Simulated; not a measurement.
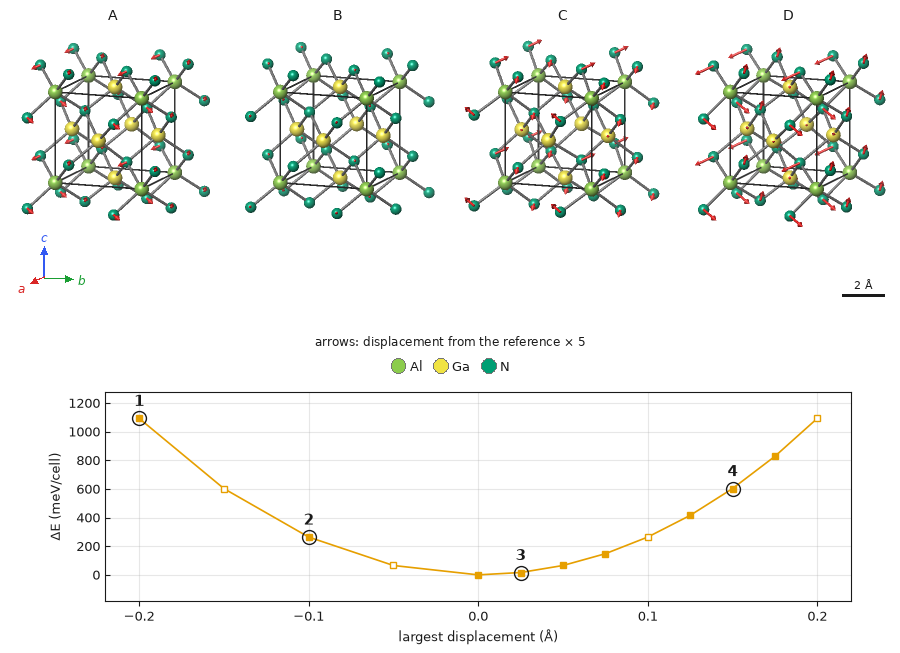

A scan of crystalline AlGa3N4 (P-43m): a normal mode at the zone centre (one arbitrary combination within a set of 3 degenerate modes) is frozen in with the cell fixed, the amplitude being the largest displacement of an atom. The frames are shuffled; the numbered points of the plot belong to them. Hollow markers are points alike by symmetry, not computed again. The picture is a ball-and-stick view of the cell of the calculation, seen slightly off an axis. Red arrows: displacements from the reference.

Method: DFT PBEsol, scalar-relativistic, plane waves, PAW. Settings: plane-wave cutoff 420 eV; k-point mesh 6 × 6 × 6; occupations gaussian; smearing width 0.05 eV; no spin polarisation. Energies (free energies at the smearing named) are counted from the relaxed crystal.

### Match the frames to the points.

Point 1 is frame D (the amplitude −0.20 Å, 1093 meV/cell); 2 is frame A (the amplitude −0.10 Å, 264 meV/cell); 3 is frame B (the amplitude 0.025 Å, 16 meV/cell); 4 is frame C (the amplitude 0.15 Å, 603 meV/cell). The harmonic wavenumber of the mode is 594 cm⁻¹, a stable vibration. Of the computed points the lowest is at the amplitude 0.00 Å, 0 meV/cell. The end points stand at 1093 meV/cell (−0.20 Å) and 1093 meV/cell (0.20 Å). The well is symmetric. At the highest point the shortest interatomic distance is 1.74 Å, against 1.90 Å in the reference.

Wall times, where recorded: PBEsol single point (9 runs, 8 atoms), 7.3 to 15 s each; PBEsol phonon run, 88 s. They ran on 2 threads of Arm Neoverse N1 or Arm Neoverse V2. Launch command: `dft run input.yaml --threads 2 --pin off --max-ram 5120MiB --backend cpu --events-out ev --progress --plain --runs-dir out`. The times give a sense of scale, and aren't a controlled comparison. The hosts were shared, so the times are rough. The program was a development build.
